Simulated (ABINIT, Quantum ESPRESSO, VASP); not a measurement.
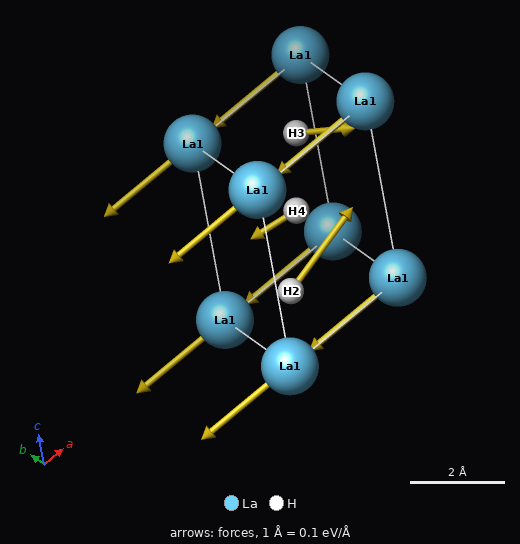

LaH3 (4 atoms) with its atoms moved off their places at random, by some hundredths of an ångström. The arrows are the forces from ABINIT (JTH PAW PBE v2.0). The parent cell is a structure listed in the Materials Project. It needn't be the stable form of this composition.

```
La H
1.0
     0.00000    2.78648    2.78648
     2.78648    0.00000    2.78648
     2.78648    2.78648    0.00000
La H
1 3
Direct
  0.99539 0.00270 0.00574
  0.23309 0.26293 0.24473
  0.73854 0.76496 0.75413
  0.50580 0.50244 0.50080
```

The same cell was run in three programs or potential sets. Alike in all runs: functional PBE; k mesh 8 × 8 × 8 on the run's cell of 4 atoms; occupations fermi-dirac, width 0.05 eV; no spin polarisation; no spin-orbit coupling. The table gives the size of the force on each atom, with the net force on the cell removed.

| program | force on La1 (eV/Å) | force on H2 (eV/Å) | force on H3 (eV/Å) | force on H4 (eV/Å) |
| --- | --- | --- | --- | --- |
| ABINIT (JTH PAW PBE v2.0) | 0.190 | 0.202 | 0.117 | 0.090 |
| Quantum ESPRESSO (SSSP 1.3 efficiency) | 0.190 | 0.201 | 0.117 | 0.090 |
| VASP (PBE potentials, release 64 La, H) | ? | ? | ? | ? |

Estimate the row of VASP (PBE potentials, release 64 La, H).

Answer. 0.189 eV/Å on La1, 0.200 eV/Å on H2, 0.117 eV/Å on H3 and 0.090 eV/Å on H4. The medians of the other rows are 0.190, 0.201, 0.117, 0.090 eV/Å.

How well do the programs agree?

Answer. The force on H2, the largest, spans 0.200 to 0.202 eV/Å. All rows lie within 0.002 eV/Å of the median force vectors. With one functional throughout, the spread comes from potentials, basis sets and numerical settings. Deviations count direction as well as size.

Wall time of the runs with 4 atoms in the input: PBE single point in Quantum ESPRESSO, 5 min on one thread of Arm Neoverse V1. The hosts were shared, so the times are rough. Quantum ESPRESSO was version 7.5.
